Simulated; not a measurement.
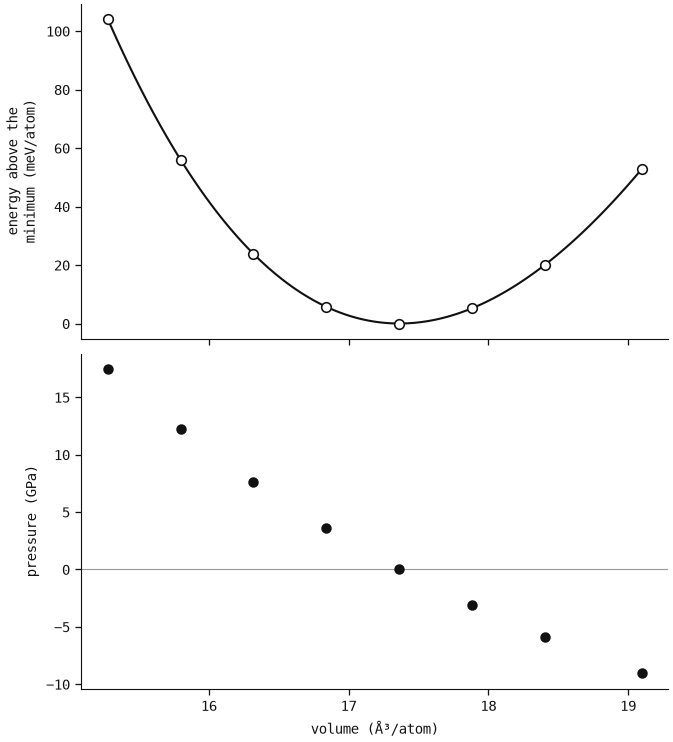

Plotted: energy above the minimum and pressure against volume for Ti, space group Fm-3m (No. 225).

The given structure:
```yaml
crystal:
  lattice:
    - [0.00000, 2.05515, 2.05515]
    - [2.05515, 0.00000, 2.05515]
    - [2.05515, 2.05515, 0.00000]
  atoms:
    - { symbol: Ti, position: [0.00000, 0.00000, 0.00000] }
```

How it was computed, with an electronic-structure code: third-order Birch-Murnaghan fit to density functional energies at scaled volumes of the given relaxed cell, shape and atoms relaxed at each volume (as far as symmetry leaves them free); energies count from the fitted minimum; plane waves with PAW datasets, Γ-centred k mesh. Level: r2SCAN, no spin polarisation.

- wave cutoff: 500 eV
- k mesh: 18×18×18
- occupations: Gaussian
- smearing width: 0.1 eV

Question: Give the fitted equation-of-state parameters.

Answer: A third-order Birch–Murnaghan fit gives V0 = 17.36 Å³/atom, B0 = 112 GPa and B′ = 3.2.

Question: How does the pressure vary with volume?

Answer: It falls from 17.44 GPa at volume 15.277 Å³/atom to −9.07 GPa at 19.097 Å³/atom, and changes sign near 17.36 Å³/atom.

Question: Is there a gap?

Answer: No, the levels on the k mesh show a metal at every point.

Wall times, where recorded: r2SCAN single point (7 runs), 3.1 to 6.1 s each; r2SCAN cell relaxation, 28 s. They ran on one thread of Intel Xeon Platinum 8259CL (Skylake/Cascade Lake) or Intel Xeon Platinum 8488C (Sapphire Rapids). The times give a sense of scale, and aren't a controlled comparison. The hosts were shared, and the program was a development build.
